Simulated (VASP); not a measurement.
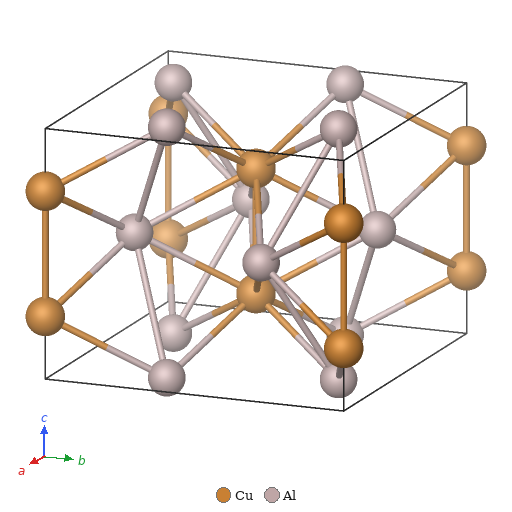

System: Al₂Cu, space group I4/mcm (No. 140). The picture shows the conventional cell.

The given structure:
```
Cu Al
1.0
    -3.03350    3.03350    2.43850
     3.03350   -3.03350    2.43850
     3.03350    3.03350   -2.43850
Cu Al
2 4
Cartesian
  0.0000 0.0000 1.2192
  0.0000 0.0000 3.6578
  0.9592 2.0743 0.0000
  -0.9592 2.0743 2.4385
  2.0743 0.9592 2.4385
  3.9927 0.9592 0.0000
```

Calculation (VASP 6.6.1): plane-wave DFT, no spin polarisation; energies at scaled volumes of the given cell, shape and fractions fixed, counted from the fit's minimum, third-order Birch-Murnaghan fit. Level: PBEsol.

k mesh 7×7×7; occupations Fermi–Dirac; smearing width 0.05 eV; potentials VASP PAW PBE potentials, recommended; wave cutoff 520 eV.

Predict the energy and pressure against volume. The volume takes the values 14.06, 14.36, 14.66, 14.96, 15.26, 15.56, 15.86 Å³/atom.

A third-order Birch–Murnaghan fit gives V0 = 14.50 Å³/atom, B0 = 109 GPa and B′ = 4.5. The energy is 4.68 meV/atom at volume 14.06 Å³/atom and 36.81 meV/atom at 15.86 Å³/atom; the lowest computed point is at volume 14.36 Å³/atom (0.44 meV/atom). The pressure falls from 3.45 GPa at volume 14.06 Å³/atom to −8.00 GPa at 15.86 Å³/atom, and changes sign near 14.49 Å³/atom.

```csv
volume (Å³/atom),energy (meV/atom),pressure (GPa)
14.06,4.68,3.45
14.36,0.44,0.95
14.66,0.62,-1.23
14.96,4.74,-3.20
15.26,12.40,-4.99
15.56,23.20,-6.59
15.86,36.81,-8.00
```

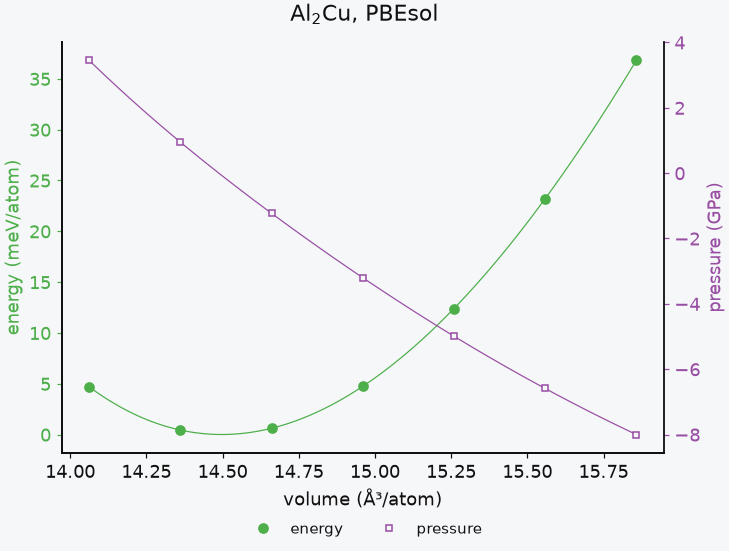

Keep in mind: the atomic fractions, and in a volume scan the shape, are frozen while scaling, which makes layered, chain and framework solids too stiff.

Wall times with 6 atoms in the input: PBEsol single point, 78 s; PBEsol equation of state (7 runs), 55 s to 9.1 min each. They ran on 2 MPI ranks of Intel Xeon Platinum 8259CL (Skylake/Cascade Lake). Launch command: `mpirun -np 2 vasp_std > vasp.out`. This isn't a like-for-like benchmark. The hosts were shared with other jobs, which can slow a run.
